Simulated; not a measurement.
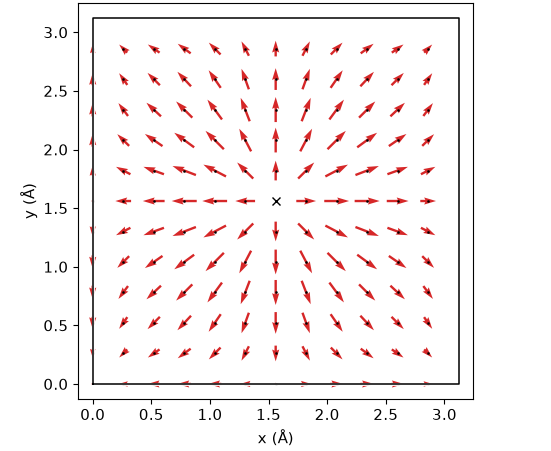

Al₂Ru (I4/mmm, No. 139; 9 atoms in the cell). Gamma surface: rigid slide across a plane, one fault a cell; the plane is (0 0 1) of the conventional cell, and the faces at the cut hold Al and Al. Places are given modulo a cell vector. The map is drawn in real space over the plane of the slide. Nothing is relaxed (rigid halves, spacing across the cut fixed). The grid has 12 × 12 points; 27 points were computed and 116 follow by symmetry. At 1 point there is no value (left out of the scan, as a rule where atoms come close). Computed with DFT PBEsol, scalar-relativistic, plane waves, PAW. Settings: cutoff 420 eV, k-mesh 12×12×3 in the order of the run's cell vectors, gaussian smearing 0.15 eV, no spin polarisation.

Drawn: crosses at grid points without a value, dots at the grid points, arrows along the force (downhill), their lengths compressed, the outline of one cell of the plane.

The arrows alone are given. Where is the energy lowest?

The arrows converge at (0/12, 0/12) of the cell vectors (read from the interpolated surface).

The energy map of the same scan:

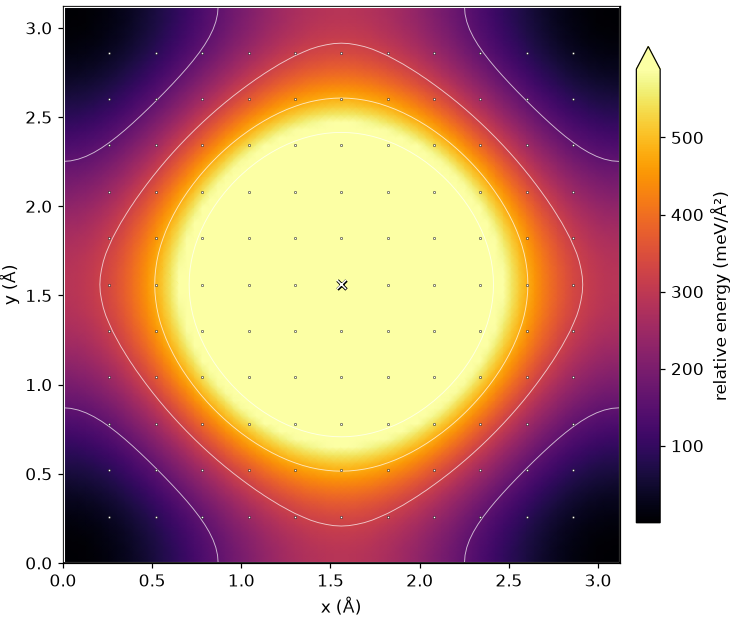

Energies are in meV/Å², from the lowest grid point; between grid points the surface is interpolated.

PAW datasets: the set soft_1.

Time and hardware: the run behind this (9 atoms in its input) needed 5.8 min of wall time on 4 threads of Arm Neoverse V2. Command: `dft run input.yaml --threads 4 --pin off --max-ram 8192MiB --backend cpu --events-out ev --progress --plain --runs-dir out`. The host was shared, and the program was a development build.
